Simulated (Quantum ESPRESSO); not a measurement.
Geometry relaxation, with input and output: Ta2C (part 2 of 3)

The same run, continued: Ta2C (3 atoms in the cell); Kohn-Sham DFT of a periodic cell, LDA with rVV10, JTH 2.0 LDA, no spin polarisation (Quantum ESPRESSO 7.5); cutoff 489.81 eV, 6×6×3 k-mesh, fermi-dirac of 0.1 eV. The structure derives from an entry of the Crystallography Open Database.

Geometry of the input (Å; fractional positions):
```
3.1075  -0.0142  0.0828
-1.5660  2.6825  0.0377
0.1319  0.1454  4.9702
Ta 0.3352  0.6680  0.2494
Ta 0.6701  0.3346  0.7496
C  0.9948  0.9974  0.0010
```

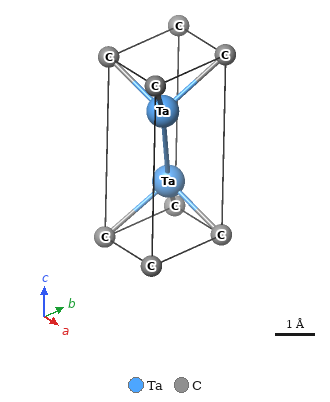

Figure 1. The structure as given in the input (ball-and-stick view of the cell of the calculation, seen slightly off an axis).

Log, continued
```
   -49.8387 -49.8184 -16.7700 -16.6933 -16.4807 -16.3525 -16.2596 -16.0875
     6.8265  11.5395  13.1413  13.5109  15.6321  16.1994  17.1392  19.2996
    19.9875  21.5497  22.4458  22.9942  24.2097  25.1365

          k = 0.1699-0.4775-0.1990 (  1012 PWs)   bands (ev):

   -49.8397 -49.8173 -16.7887 -16.6941 -16.4446 -16.3606 -16.2440 -16.1116
     6.7606  11.8181  13.1626  13.5309  15.5277  16.0954  17.3019  18.5554
    20.2922  21.4943  22.4297  23.0303  23.6412  25.2567

          k = 0.1653-0.2898 0.0041 (  1010 PWs)   bands (ev):

   -49.8689 -49.8172 -16.7289 -16.4889 -16.4850 -16.2627 -16.1617 -16.0291
     6.1935  11.9330  12.7735  13.9661  15.2094  15.7083  17.1939  19.3797
    19.6938  20.8502  21.5365  22.6715  23.5623  24.7959

          k = 0.1597-0.2960 0.2129 (  1017 PWs)   bands (ev):

   -49.8554 -49.8308 -16.6680 -16.5574 -16.3590 -16.2961 -16.1936 -16.0886
     6.2900  12.1332  12.6598  13.5566  15.7510  15.9784  17.3979  17.8237
    19.9047  20.7478  21.4613  22.4490  23.6764  25.0833

          k = 0.1709-0.2836-0.2047 (  1020 PWs)   bands (ev):

   -49.8575 -49.8287 -16.6833 -16.5453 -16.3694 -16.3013 -16.1737 -16.0893
     6.2788  12.1078  12.6800  13.6056  15.7971  16.0163  17.1931  18.1364
    19.7357  20.5404  21.5259  22.2862  23.8977  25.0010

          k = 0.1663-0.0960-0.0016 (  1019 PWs)   bands (ev):

   -49.8888 -49.8255 -16.8215 -16.3356 -16.2290 -16.2036 -16.1003 -15.9757
     5.4943  11.7245  12.7819  14.3254  15.4350  16.7770  17.5960  18.5670
    18.8647  19.3756  20.8945  21.5495  22.6987  25.1381

          k = 0.1607-0.1022 0.2072 (  1029 PWs)   bands (ev):

   -49.8748 -49.8395 -16.6857 -16.3447 -16.2719 -16.1861 -16.1306 -16.0606
     5.7102  11.2310  13.2397  14.3471  15.2572  16.7124  16.8481  18.3447
    19.5634  20.0015  21.1142  21.4735  23.2609  24.0376

          k = 0.1719-0.0898-0.2104 (  1029 PWs)   bands (ev):

   -49.8713 -49.8431 -16.6365 -16.3632 -16.2775 -16.1842 -16.1305 -16.0910
     5.7620  11.0986  13.1643  14.1488  15.7192  16.3415  17.1483  18.6329
    19.4091  20.1119  21.1386  21.6769  22.9557  24.3309

          k = 0.3347 0.1956-0.0146 (  1016 PWs)   bands (ev):

   -49.8557 -49.8196 -16.6309 -16.6010 -16.4982 -16.3368 -16.1539 -16.1196
     6.4463  11.5066  13.2330  14.1620  14.7079  16.1910  16.7553  19.6111
    20.2131  21.0308  21.6514  22.4890  24.3850  24.9093

          k = 0.3291 0.1894 0.1942 (  1014 PWs)   bands (ev):

   -49.8555 -49.8198 -16.7637 -16.6624 -16.3725 -16.2887 -16.2026 -16.0415
     6.4610  11.1799  13.2132  14.2440  15.0901  16.4238  16.8965  19.8758
    20.2632  20.9360  20.9686  21.6433  23.9770  25.1503

          k = 0.3403 0.2018-0.2234 (  1017 PWs)   bands (ev):

   -49.8385 -49.8368 -16.7430 -16.6096 -16.3080 -16.2732 -16.2192 -16.1858
     6.3838  11.8395  13.2522  14.3529  14.9403  15.7434  16.7586  19.0244
    19.2587  20.9732  22.1569  22.3553  23.3573  26.3337

          k = 0.3358 0.3894-0.0203 (  1008 PWs)   bands (ev):

   -49.8376 -49.8186 -16.7162 -16.5942 -16.4699 -16.4218 -16.2568 -16.2066
     6.8066  11.7289  13.4501  13.7421  14.8393  16.1490  16.4072  20.2581
    20.3701  21.9054  22.5039  23.0708  23.7878  24.3163

          k = 0.3302 0.3833 0.1885 (  1012 PWs)   bands (ev):

   -49.8423 -49.8139 -16.7736 -16.7365 -16.4312 -16.4054 -16.2535 -16.0520
     6.8033  11.4241  13.2760  13.5655  15.7723  16.5914  16.7712  18.6144
    20.3399  21.4175  22.7040  23.1535  24.2533  24.5631

          k = 0.3414 0.3956-0.2291 (  1008 PWs)   bands (ev):

   -49.8328 -49.8233 -16.7852 -16.7061 -16.4361 -16.3233 -16.2352 -16.1705
     6.7571  11.7923  13.1008  13.6198  15.6060  16.5559  16.7994  18.2442
    21.0434  21.2443  22.2911  22.9537  23.7263  25.1662

          k = 0.3368 0.5833-0.0260 (  1012 PWs)   bands (ev):

   -49.8305 -49.8175 -16.7083 -16.5271 -16.5205 -16.4348 -16.3788 -16.2436
     6.9503  12.4613  12.6376  14.0124  15.3785  15.8986  16.3850  20.2837
    20.4639  21.4355  21.8578  22.1171  23.7940  26.5755

          k = 0.3312 0.5771 0.1828 (  1011 PWs)   bands (ev):

   -49.8329 -49.8151 -16.6977 -16.6457 -16.6318 -16.4861 -16.2444 -16.0957
     6.9991  12.1811  12.2754  13.8201  16.0206  16.4002  16.8628  19.4539
    20.2914  20.5239  22.4490  22.6914  24.9476  25.7332

          k = 0.3424 0.5895-0.2348 (  1015 PWs)   bands (ev):

   -49.8323 -49.8157 -16.6906 -16.6476 -16.6298 -16.4860 -16.2374 -16.1110
     7.0024  12.1888  12.2774  13.8259  16.0078  16.3986  16.8631  19.5311
    20.2917  20.4635  22.3645  22.7041  24.9661  25.7722

          k = 0.3316-0.3859 0.0025 (  1004 PWs)   bands (ev):

   -49.8446 -49.8144 -16.7376 -16.5999 -16.5104 -16.3871 -16.2584 -16.1328
     6.7968  11.6068  13.4126  13.7205  14.8359  15.8232  16.8513  20.4578
    20.7290  21.7776  22.4908  23.0610  23.6589  24.2721

          k = 0.3260-0.3921 0.2113 (  1018 PWs)   bands (ev):

   -49.8380 -49.8211 -16.7909 -16.7065 -16.4147 -16.3480 -16.2378 -16.1216
     6.7486  11.7769  13.1221  13.5389  15.5712  16.1531  17.1275  18.5691
    20.6300  21.5396  22.4300  22.9457  23.6035  25.0960

          k = 0.3372-0.3797-0.2063 (  1018 PWs)   bands (ev):

   -49.8392 -49.8199 -16.7641 -16.7003 -16.4622 -16.3759 -16.2239 -16.0937
     6.8171  11.4865  13.1828  13.4957  15.7929  16.3257  16.9425  18.7648
    20.1852  21.7805  22.6213  23.0393  24.2547  25.0392

          k = 0.3327-0.1920-0.0032 (  1007 PWs)   bands (ev):

   -49.8606 -49.8175 -16.6774 -16.6163 -16.5002 -16.2939 -16.1641 -16.0477
     6.4189  11.4304  13.1055  14.0981  14.7634  15.9724  17.2343  19.6080
    20.4191  21.1909  21.7724  22.4182  24.4297  24.8876

          k = 0.3271-0.1982 0.2056 (  1015 PWs)   bands (ev):

   -49.8527 -49.8255 -16.7799 -16.6173 -16.3704 -16.2596 -16.1816 -16.0884
     6.3422  11.8710  13.0725  14.3622  14.8661  15.7340  16.9507  19.2628
    19.5369  20.9050  21.6236  22.1864  23.4282  26.3488

          k = 0.3383-0.1858-0.2120 (  1010 PWs)   bands (ev):

   -49.8476 -49.8306 -16.7168 -16.6547 -16.3610 -16.2717 -16.1639 -16.1325
     6.4791  11.2119  13.1399  14.1615  15.0908  16.0292  17.3530  19.7114
    20.4630  20.9100  21.1919  21.6276  23.9571  25.3190

          k = 0.3337 0.0018-0.0089 (  1014 PWs)   bands (ev):

   -49.8658 -49.8204 -16.6738 -16.4857 -16.4697 -16.2698 -16.2004 -16.0627
     6.2273  11.8886  12.8805  13.9326  15.4203  15.8368  17.0686  18.8601
    19.2031  21.0283  21.3816  23.1237  23.9444  25.1244

          k = 0.3281-0.0044 0.1999 (  1020 PWs)   bands (ev):

   -49.8607 -49.8256 -16.7349 -16.5362 -16.3499 -16.2677 -16.2292 -16.0409
     6.2424  12.1063  12.7048  13.6997  15.8212  15.9087  16.9925  18.3510
    19.9298  20.4904  21.4795  22.4025  23.4948  24.8567

          k = 0.3393 0.0080-0.2177 (  1016 PWs)   bands (ev):

   -49.8483 -49.8380 -16.6511 -16.5588 -16.3002 -16.2769 -16.2112 -16.1676
     6.2830  12.1390  12.6244  13.7852  15.7466  15.9095  17.1185  17.9093
    20.0078  20.9432  21.3178  22.5509  23.4594  24.8741

          k =-0.5021-0.2934 0.0219 (  1006 PWs)   bands (ev):

   -49.8315 -49.8248 -16.7837 -16.6366 -16.4132 -16.3701 -16.2809 -16.1742
     6.7957  11.2865  13.6362  13.9745  14.1823  16.2966  16.9813  20.7401
    21.3198  22.3134  22.9072  23.1269  23.2753  23.6536

          k =-0.5077-0.2996 0.2307 (  1011 PWs)   bands (ev):

   -49.8384 -49.8178 -16.8530 -16.7799 -16.3453 -16.3292 -16.2239 -16.1133
     6.7226  11.0511  13.3794  14.2161  14.9548  16.5253  17.1915  19.6045
    20.0499  22.1483  22.7335  22.8393  23.2814  25.4712

          k =-0.5011-0.0996 0.0162 (  1014 PWs)   bands (ev):

   -49.8363 -49.8209 -16.7040 -16.5737 -16.4582 -16.4233 -16.2811 -16.2154
     6.8065  11.7332  13.4496  13.7572  14.8989  16.1647  16.4266  19.8010
    20.6418  21.8059  22.4318  23.2597  23.6731  24.3348

          k =-0.5067-0.1058 0.2250 (  1016 PWs)   bands (ev):

   -49.8338 -49.8234 -16.7827 -16.6933 -16.4468 -16.3461 -16.2213 -16.1544
     6.7511  11.8025  13.1023  13.5795  15.6615  16.5769  16.9651  17.8356
    21.1266  21.4328  22.3293  22.9084  23.6167  25.2800

          k =-0.4955-0.0934-0.1926 (  1011 PWs)   bands (ev):

   -49.8414 -49.8158 -16.7686 -16.7376 -16.4276 -16.3633 -16.2755 -16.0692
     6.7984  11.4189  13.3150  13.5556  15.5752  16.6139  16.8403  19.1219
    20.2182  21.2635  22.5072  22.9711  24.3933  24.4904

          k =-0.5000 0.0942 0.0105 (  1007 PWs)   bands (ev):

   -49.8419 -49.8172 -16.7149 -16.5790 -16.5136 -16.3856 -16.2838 -16.1522
     6.8126  11.6091  13.4468  13.6360  15.0050  15.8671  16.8651  19.7412
    20.8603  21.7192  22.4304  23.4233  23.6595  24.6288

          k =-0.5056 0.0880 0.2193 (  1011 PWs)   bands (ev):

   -49.8324 -49.8267 -16.7678 -16.7284 -16.4158 -16.3024 -16.2237 -16.1828
     6.7808  11.5110  13.2600  13.5976  15.4447  16.3457  17.0503  19.6724
    19.9604  21.2642  22.3320  23.0118  24.1498  24.5870

          k =-0.4944 0.1004-0.1983 (  1016 PWs)   bands (ev):

   -49.8415 -49.8176 -16.8004 -16.6800 -16.4651 -16.3444 -16.2612 -16.0672
     6.7481  11.7986  13.0948  13.4863  15.5904  16.3534  17.2542  18.0339
    20.5752  21.6654  22.6272  23.0374  23.3639  25.7053

          k =-0.5052-0.8749 0.0390 (  1012 PWs)   bands (ev):

   -49.8440 -49.8160 -16.7939 -16.6429 -16.5240 -16.3269 -16.2229 -16.0950
     6.8082  11.0900  13.4196  13.9587  14.2210  16.0812  17.6596  20.7759
    21.6876  22.1943  22.8548  22.9050  23.6480  23.7416

          k =-0.5108-0.8811 0.2478 (  1017 PWs)   bands (ev):

   -49.8381 -49.8219 -16.8613 -16.7642 -16.3422 -16.3008 -16.2000 -16.1287
     6.7014  11.1036  13.2873  14.1675  14.9838  16.4029  17.2031  19.5703
    20.5026  22.0397  22.6876  22.8800  23.0638  25.6250

     the Fermi energy is    17.8167 ev

!    total energy              =   -1435.32784961 Ry
     total all-electron energy =     -1435.327850 Ry
     estimated scf accuracy    <          8.1E-13 Ry
     smearing contrib. (-TS)   =      -0.00233050 Ry
     internal energy E=F+TS    =   -1435.32551911 Ry

     The total energy is F=E-TS. E is the sum of the following terms:
     one-electron contribution =     -22.76487083 Ry
     hartree contribution      =      33.55556542 Ry
     xc contribution           =     -58.38383556 Ry
     ewald contribution        =    -208.53772776 Ry
     one-center paw contrib.   =   -1179.19465039 Ry

     convergence has been achieved in   9 iterations

     Forces acting on atoms (cartesian axes, Ry/au):

     atom    1 type  1   force =    -0.00032875   -0.00026154    0.00054486
     atom    2 type  1   force =    -0.00008457    0.00006063   -0.00047780
     atom    3 type  2   force =     0.00041331    0.00020091   -0.00006706

     Total force =     0.000963     Total SCF correction =     0.000004
     Energy error            =      5.8E-06 Ry
     Gradient error          =      5.4E-04 Ry/Bohr

     number of scf cycles    =   9
     number of bfgs steps    =   8

     energy             old  =   -1435.3278438302 Ry
     energy             new  =   -1435.3278496134 Ry

     CASE: energy            _new < energy            _old

     new trust radius        =       0.0011941895 bohr
     new conv_thr            =            6.0E-12 Ry

ATOMIC_POSITIONS (alat)
Ta              -0.0022756964        0.5658716845        0.4184318839
Ta               0.5406044182        0.3392696247        1.2191473219
C                0.4958407572        0.8583522657        0.0387442658

     NEW-OLD atomic charge density approx. for the potential

     Check: negative core charge=   -0.000018

     Self-consistent Calculation

     iteration #  1     ecut=    36.00 Ry     beta= 0.50
     Davidson diagonalization with overlap
     ethr =  1.00E-06,  avg # of iterations =  2.0

     Threshold (ethr) on eigenvalues was too large:
     Diagonalizing with lowered threshold

     Davidson diagonalization with overlap
     ethr =  8.87E-10,  avg # of iterations =  4.0

     total energy              =   -1435.32785027 Ry
     estimated scf accuracy    <       0.00000039 Ry

     iteration #  2     ecut=    36.00 Ry     beta= 0.50
     Davidson diagonalization with overlap
     ethr =  1.32E-09,  avg # of iterations =  2.4

     total energy              =   -1435.32785034 Ry
     estimated scf accuracy    <       0.00000030 Ry

     iteration #  3     ecut=    36.00 Ry     beta= 0.50
     Davidson diagonalization with overlap
     ethr =  9.87E-10,  avg # of iterations =  2.0

     total energy              =   -1435.32785038 Ry
     estimated scf accuracy    <       0.00000002 Ry

     iteration #  4     ecut=    36.00 Ry     beta= 0.50
     Davidson diagonalization with overlap
     ethr =  6.17E-11,  avg # of iterations =  2.3

     total energy              =   -1435.32785039 Ry
     estimated scf accuracy    <       0.00000004 Ry

     iteration #  5     ecut=    36.00 Ry     beta= 0.50
     Davidson diagonalization with overlap
     ethr =  6.17E-11,  avg # of iterations =  1.6

     total energy              =   -1435.32785039 Ry
     estimated scf accuracy    <          7.2E-10 Ry

     iteration #  6     ecut=    36.00 Ry     beta= 0.50
     Davidson diagonalization with overlap
     ethr =  2.39E-12,  avg # of iterations =  2.4

     total energy              =   -1435.32785039 Ry
     estimated scf accuracy    <          1.1E-10 Ry

     iteration #  7     ecut=    36.00 Ry     beta= 0.50
     Davidson diagonalization with overlap
     ethr =  3.67E-13,  avg # of iterations =  1.2

     total energy              =   -1435.32785039 Ry
     estimated scf accuracy    <          2.2E-11 Ry

     iteration #  8     ecut=    36.00 Ry     beta= 0.50
     Davidson diagonalization with overlap
     ethr =  1.00E-13,  avg # of iterations =  2.1

     End of self-consistent calculation

          k = 0.0000 0.0000 0.0000 (  1029 PWs)   bands (ev):

   -49.9016 -49.8304 -16.8920 -16.1814 -16.1561 -16.1005 -16.0617 -15.9438
     5.0015  11.0190  14.2104  14.3366  14.9099  17.5530  18.2591  18.3388
    19.0011  19.3948  20.1460  20.3469  20.8937  25.4229

          k =-0.0056-0.0062 0.2088 (  1027 PWs)   bands (ev):

   -49.8840 -49.8483 -16.6750 -16.2250 -16.1665 -16.1340 -16.1073 -16.0523
     5.3656  10.4282  14.0627  14.1472  15.5320  16.8760  17.6721  17.8561
    19.8946  20.0243  21.0004  21.3913  21.9093  23.5823

          k = 0.0010 0.1938-0.0057 (  1019 PWs)   bands (ev):

   -49.8886 -49.8244 -16.8262 -16.3309 -16.2396 -16.2213 -16.0871 -15.9706
     5.5011  11.7160  12.8199  14.2436  15.4586  16.7563  17.7866  18.4762
    18.9420  19.2492  20.9422  21.4675  22.6830  25.1517

          k =-0.0046 0.1876 0.2031 (  1028 PWs)   bands (ev):

   -49.8759 -49.8372 -16.6976 -16.3368 -16.2675 -16.1813 -16.1365 -16.0706
     5.7071  11.2664  13.2784  14.3110  15.2192  16.8599  16.9940  18.1882
    19.5363  20.0589  20.8265  21.3461  23.4330  23.9989

          k = 0.0066 0.2000-0.2145 (  1022 PWs)   bands (ev):

   -49.8697 -49.8435 -16.6126 -16.3657 -16.2865 -16.1980 -16.1514 -16.0809
     5.7861  11.1080  13.2217  14.0702  15.6825  16.3376  17.4067  18.5401
    19.0137  19.9282  21.3485  21.7688  23.1858  24.3336

          k = 0.0021 0.3877-0.0114 (  1008 PWs)   bands (ev):

   -49.8611 -49.8138 -16.7081 -16.6269 -16.5033 -16.3157 -16.1451 -16.0314
     6.4292  11.3754  13.1408  13.9942  14.7228  15.9053  17.6951  19.5652
    20.3932  21.1828  21.8167  22.4975  24.4519  24.5825

          k =-0.0035 0.3815 0.1974 (  1015 PWs)   bands (ev):

   -49.8542 -49.8207 -16.7796 -16.6146 -16.4029 -16.2613 -16.1858 -16.0877
     6.3559  11.9508  13.0828  14.3348  14.7816  15.8251  17.3225  19.0063
    19.4149  20.8243  21.1656  22.1318  23.6531  26.4101

          k = 0.0077 0.3939-0.2202 (  1018 PWs)   bands (ev):

   -49.8463 -49.8287 -16.7112 -16.6399 -16.3822 -16.2790 -16.1925 -16.1317
     6.5099  11.2825  13.1893  14.0895  15.0269  15.8507  17.7612  19.7321
    20.1676  20.8798  21.1031  21.4946  24.0044  25.4038

          k =-0.0031-0.5815 0.0171 (  1010 PWs)   bands (ev):

   -49.8459 -49.8099 -16.8241 -16.6627 -16.5458 -16.3558 -16.1844 -16.0733
     6.8154  11.0088  13.4738  13.8181  14.1372  16.0425  18.2561  20.9812
    21.6150  22.4112  22.8700  22.8966  23.4715  23.6782

          k =-0.0087-0.5877 0.2259 (  1012 PWs)   bands (ev):

   -49.8394 -49.8164 -16.8656 -16.7551 -16.3795 -16.3075 -16.2116 -16.1245
     6.7235  11.1910  13.2782  14.1268  14.9386  16.3253  17.5471  19.5572
    20.1281  22.0906  22.6586  22.8786  22.9101  25.4254

          k = 0.1674 0.0978-0.0073 (  1020 PWs)   bands (ev):

   -49.8875 -49.8256 -16.8097 -16.3189 -16.2358 -16.2093 -16.1089 -15.9960
     5.5175  11.7834  12.7006  14.3793  15.4835  16.8516  17.6115  18.5304
    18.7068  19.0603  20.9202  21.4809  23.1750  25.4149

          k = 0.1618 0.0916 0.2015 (  1019 PWs)   bands (ev):

   -49.8772 -49.8360 -16.7148 -16.3504 -16.2341 -16.2001 -16.1473 -16.0419
     5.7180  11.1729  13.1897  14.1904  15.7599  16.4336  16.8611  18.5411
    20.0315  20.2893  20.8115  21.3055  22.7717  24.1713

          k = 0.1730 0.1040-0.2161 (  1029 PWs)   bands (ev):

   -49.8670 -49.8463 -16.6021 -16.3663 -16.2363 -16.2170 -16.1484 -16.1265
     5.7631  11.2036  13.2452  14.3489  15.4557  16.4827  17.0403  18.0713
    19.3716  19.6209  21.2653  22.0132  23.3180  24.6505

          k = 0.1684 0.2916-0.0130 (  1018 PWs)   bands (ev):

   -49.8661 -49.8180 -16.6886 -16.5036 -16.4895 -16.2768 -16.1755 -16.0478
     6.2354  11.8684  12.8791  13.9360  15.3526  15.7511  17.0647  19.0591
    19.4847  20.8906  21.4803  22.7712  23.9520  25.2022

          k = 0.1628 0.2854 0.1958 (  1015 PWs)   bands (ev):

   -49.8614 -49.8227 -16.7375 -16.5406 -16.3779 -16.2802 -16.2125 -16.0318
     6.2518  12.1078  12.7357  13.7085  15.8296  15.9705  17.0557  18.3929
    19.6379  20.3338  21.4750  22.3447  23.5690  24.9901

          k = 0.1740 0.2978-0.2218 (  1018 PWs)   bands (ev):

   -49.8472 -49.8370 -16.6346 -16.5674 -16.3311 -16.2714 -16.2066 -16.1778
     6.3059  12.1765  12.6453  13.7357  15.7174  15.9406  17.3206  17.6941
    19.8479  20.9422  21.4571  22.4549  23.3219  25.0503

          k = 0.1694 0.4855-0.0187 (  1005 PWs)   bands (ev):

   -49.8436 -49.8122 -16.7460 -16.6051 -16.5344 -16.3968 -16.2559 -16.1202
     6.8167  11.5513  13.3895  13.6269  14.9244  15.7685  17.1864  20.0213
    21.0347  21.6022  22.5055  23.2217  23.6702  24.6613

          k = 0.1638 0.4793 0.1901 (  1014 PWs)   bands (ev):

   -49.8426 -49.8133 -16.8047 -16.6830 -16.4883 -16.3493 -16.2768 -16.0492
     6.7613  11.8222  13.1253  13.5062  15.5086  16.2524  17.2503  18.4827
    20.1009  21.6055  22.5194  23.1739  23.4817  25.7509

          k = 0.1750 0.4917-0.2275 (  1010 PWs)   bands (ev):
```

Run time: the Quantum ESPRESSO run behind this (3 atoms in its input) took 2.8 min of wall time on one thread of Intel Xeon Platinum 8375C (Ice Lake). The command was `OMP_NUM_THREADS=1 pw.x -in pw.in > pw.out`. The host was shared with other jobs, which can slow a run.
